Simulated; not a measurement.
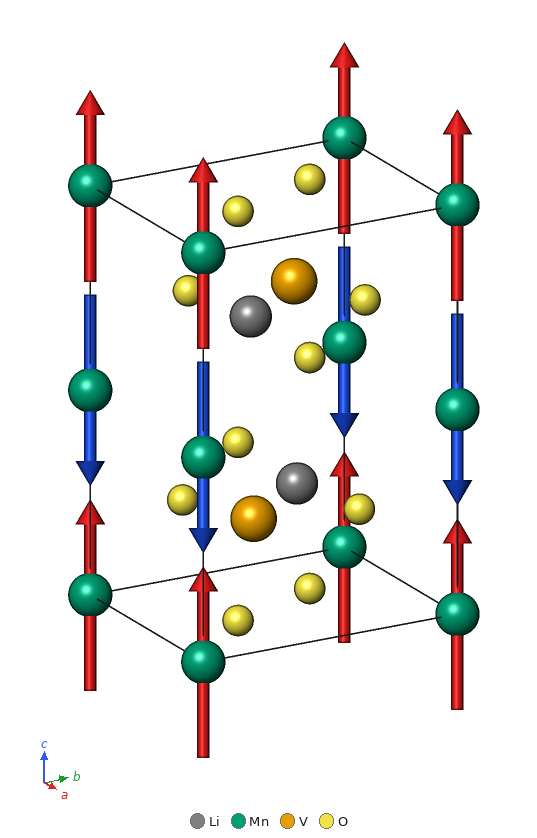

Drawn in the spheres-only manner and seen slightly off an axis. The simulation cell is outlined; an atom on or near a face, edge or corner is repeated at each equivalent position. Arrows are the site magnetic moments above 0.25 μB (those induced on non-metal atoms are left out); longer means larger, and red and blue are up and down (without spin-orbit coupling the axis itself is arbitrary).

This is the lowest state found for LiMnVO$_{4}$. Theory: DFT, PAW plane waves, PBE+U. Numerical settings: a 420 eV plane-wave basis, a 4×4×3 sampling of the Brillouin zone, tetrahedron occupations, U = 3.29 eV and J = 0.65 eV on Mn d, U = 5.61 eV and J = 0.48 eV on V d, collinear spins.

What do the arrows say about the order?

Antiferromagnetic (within this cell). Site moments: 1 Mn +4.2 μB and 1 Mn −4.2 μB. The net spin moment of the whole cell is 0.0 μB.

The model is a measured structure from the Crystallography Open Database, scaled to 100.6 % of the listed volume; its atoms and cell weren't optimised. A calculation with the program used it as input.

Timing: the run behind this (14 atoms in its input) needed 2.9 min (wall time) on 2 threads (processor not recorded). The program was a development build.
